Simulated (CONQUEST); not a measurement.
## Single-point calculation at one volume of an equation of state of ZnSe

System: ZnSe (4 atoms in the cell).
Method: Kohn-Sham DFT of a periodic cell, PBE, PseudoDojo NC PBE, no spin polarisation (CONQUEST 1.3).

The structure derives from an entry of the Crystallography Open Database. It belongs to a series of runs on one base structure; here: volume scaled by 0.98.

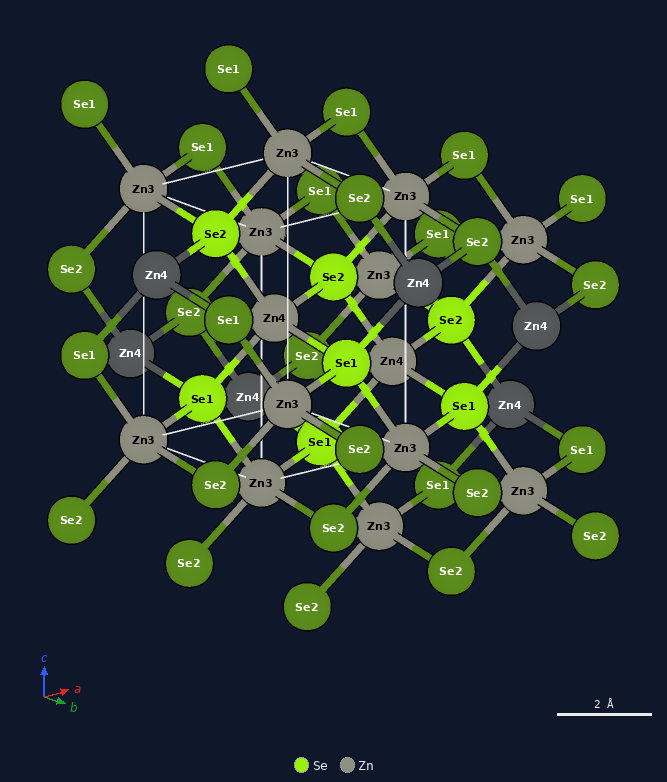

**Figure 1.** The structure (ball-and-stick view of the cell of the calculation, repeated 1 × 2 × 1, seen at an oblique angle; neighbours outside the cell are drawn fainter; atoms are numbered from 1 in the order of the input).

## Results in brief

| quantity | value |
| --- | --- |
| outcome | converged |
| space group (tolerance 0.01 Å) | F-43m (216) |
| electrons treated | 72 |
| free energy | −17975.8239 eV |
| Fermi energy | −4.030 eV |
| gap on the k-point mesh | 1.59 eV |
| pressure | 5.80 GPa |
| largest force (length of the vector) | under 0.001 eV/Å |
| hardware | 1 thread of Intel Xeon (Granite Rapids), 64 GiB of memory available, shared host |
| wall time | 48 s |
| peak memory | 0.59 GiB |

## Remarks

The cell is under a pressure of 5.8 GPa at this level, so it is not at its equilibrium volume.

## The input
```
IO.Title ZnSe
IO.Coordinates coords.dat
IO.FractionalAtomicCoords T
IO.Iprint 2
IO.Iprint_init 1
General.NumberOfSpecies 2
General.PseudopotentialType hamann
AtomMove.TypeOfRun static
AtomMove.FullStress T
Grid.PointsAlongX 40
Grid.PointsAlongY 40
Grid.PointsAlongZ 60
DM.SolutionMethod diagon
Diag.MPMesh T
Diag.GammaCentred T
Diag.MPMeshX 7
Diag.MPMeshY 7
Diag.MPMeshZ 5
Diag.kT 0.00183747
minE.SCTolerance 1e-6
SC.MaxIters 100
IO.AtomChargeOutput T
%block ChemicalSpeciesLabel
1 78.960 Se
2 65.390 Zn
%endblock
```

Run as:
```bash
Conquest
```

## The program's output
```
Simulation cell dimensions:     7.5224 a0 x     7.5224 a0 x    10.6383 a0

      Atomic coordinates (a0)
         Atom         X         Y         Z  Species
            1    0.0000    3.7612    2.6596        1
            2    3.7612    0.0000    7.9787        1
            3    0.0000    0.0000    0.0000        2
            4    3.7612    3.7612    5.3192        2

         Monkhorst-Pack mesh:   7 x   7 x   5 gamma-centred
        This calculation includes non-local pseudopotentials,
         with a maximum core radius of      6.36632333

    Job title: ZnSe
    Job to be run: static calculation

    Ground state search:
      Support functions represented with PAO basis
      1:1 PAO to SF mapping
      Non-spin-polarised electrons
      Solving for the K matrix using diagonalisation
      Using Fermi-Dirac smearing

    Integration grid size:     40 x   40 x   60

    Integration grid spacing:  0.188 a0 x 0.188 a0 x 0.177 a0

    Number of species:  2
    --------------------------------------------------------
    |   #  mass (au)  Charge (e)  SF Rad (a0)  NSF  Label  |
    --------------------------------------------------------
    |   1     78.960      16.000        6.582   18  Se     |
    |   2     65.390      20.000        6.582   19  Zn     |
    --------------------------------------------------------
          SCF tolerance:                 0.00000100
          SCF iterations:               100

    The functional used will be GGA PBE96

           radial cut-off to be used is taken to be max PAO cut-off radius for this species:    6.366323

           greatest ang. mom. for making density from PAOs:  2

           radial cut-off to be used is taken to be max PAO cut-off radius for this species:    6.252882

           greatest ang. mom. for making density from PAOs:  2
    Minimum blocs/proc is     1500. Maximum blocs/proc is     1500
    set_atom_dens: In set_atomic_density, electrons :      72.000000000000
 matrix_size & matrix_size_padH =           74          74

    Screened ion int: energy:    -545.104325699965 Ha

    new_SC_potl: Starting.  Tolerance:  0.10000E-05

    PulayMixSC: Starting Pulay mixing, A_up =  0.500 A_dn =  0.500
    PulayMixSC: Spin non-polarised calculation.
          Harris-Foulkes Energy            :      -660.627071095740916 Ha
          (TS=0 as O(N) or entropic contribution is negligible)
          DFT Total Energy                 :      -660.566081945890232 Ha
          Total number of electrons        :        72.000000000004192
    PulayMixSC: Pulay iteration     1 residual:              0.14052E-02
          Harris-Foulkes Energy            :      -660.600099173744979 Ha
          (TS=0 as O(N) or entropic contribution is negligible)
          DFT Total Energy                 :      -660.598739158362378 Ha
          Total number of electrons        :        72.000020768698235
    PulayMixSC: Pulay iteration     2 residual:              0.53984E-03
          Harris-Foulkes Energy            :      -660.599411781253252 Ha
          (TS=0 as O(N) or entropic contribution is negligible)
          DFT Total Energy                 :      -660.599328195381077 Ha
          Total number of electrons        :        72.000031140143847
    PulayMixSC: Pulay iteration     3 residual:              0.25896E-03
          Harris-Foulkes Energy            :      -660.599346502145636 Ha
          (TS=0 as O(N) or entropic contribution is negligible)
          DFT Total Energy                 :      -660.599344988846951 Ha
          Total number of electrons        :        72.000043276969762
    PulayMixSC: Pulay iteration     4 residual:              0.15462E-04
          Harris-Foulkes Energy            :      -660.599345364392775 Ha
          (TS=0 as O(N) or entropic contribution is negligible)
          DFT Total Energy                 :      -660.599345249060093 Ha
          Total number of electrons        :        72.000043414780720
    PulayMixSC: Pulay iteration     5 residual:              0.61189E-05
          Harris-Foulkes Energy            :      -660.599345266717364 Ha
          (TS=0 as O(N) or entropic contribution is negligible)
          DFT Total Energy                 :      -660.599345264561634 Ha
          Total number of electrons        :        72.000043595331476
    PulayMixSC: Pulay iteration     6 residual:              0.36091E-06
    PulayMixSC: Reached SCF tolerance of  0.36091E-06 after      6 iterations
      | Number of electrons      =        72.000044
      |* band energy as 2Tr[K.H] =      -109.129241229186718 Ha
      |  screened ion-ion energy =      -545.104325699964988 Ha
      |  Ha correction           =         2.332477021707871 Ha
      |  XC correction           =        -8.698263222291212 Ha
      |* Harris-Foulkes energy   =      -660.599345266717364 Ha
      |* DFT total energy        =      -660.599345264561634 Ha
      |  estimated accuracy      =        -0.000000002155730 Ha

    force: Forces on atoms (Ha/a0)
    force:  Atom   X              Y              Z
    force:     1  -0.0000000000   0.0000000000   0.0000000000
    force:     2   0.0000000000  -0.0000000000   0.0000000000
    force:     3  -0.0000000000  -0.0000000000   0.0000000000
    force:     4   0.0000000000   0.0000000000  -0.0000000000

    force: Maximum force :        0.00000000(Ha/a0) on atom         4 in z direction
    force: Force Residual:        0.00000000 Ha/a0
    force: Total stress:         -5.83888398     0.00000000     0.00000000 GPa
                             0.00000000    -5.83888398     0.00000000
                             0.00000000     0.00000000    -5.72218068
    force: Average pressure:      5.79998288 GPa

    force: Finished force
    get_E_and_F: Change in energy during last step of electronic optimisation:  0.97675E-07

    BIBLIOGRAPHY: Please consider citing the following references in the conquest.bib file

    CONQUEST:         Bowler2002pt, Miyazaki2004, Nakata2020
    Basis:            Bowler2019
    DM:               Bowler:2006xr
    Pseudopotentials: Hamann2013, Bowler2019
    XC functional:    Perdew1996
```

## File coords.dat
```
    7.5224345778     0.0000000000     0.0000000000
    0.0000000000     7.5224345778     0.0000000000
    0.0000000000     0.0000000000    10.6383290021
4
  0.0000000000   0.5000000000   0.2500000000 1 T T T
  0.5000000000   0.0000000000   0.7500000000 1 T T T
  0.0000000000   0.0000000000   0.0000000000 2 T T T
  0.5000000000   0.5000000000   0.5000000000 2 T T T
```

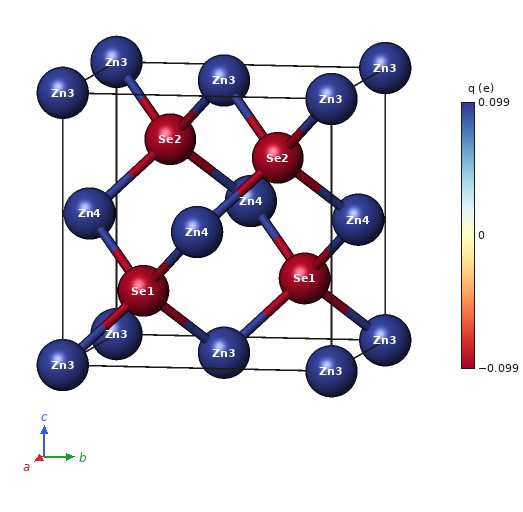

**Figure 2.** Mulliken charges, as the colour of each atom (ball-and-stick view of the cell 2 times as large as that of the calculation, set on its symmetry axes, seen slightly off an axis; atoms are numbered from 1 in the order of the input). By element: Se −0.09 and Zn +0.09 e.
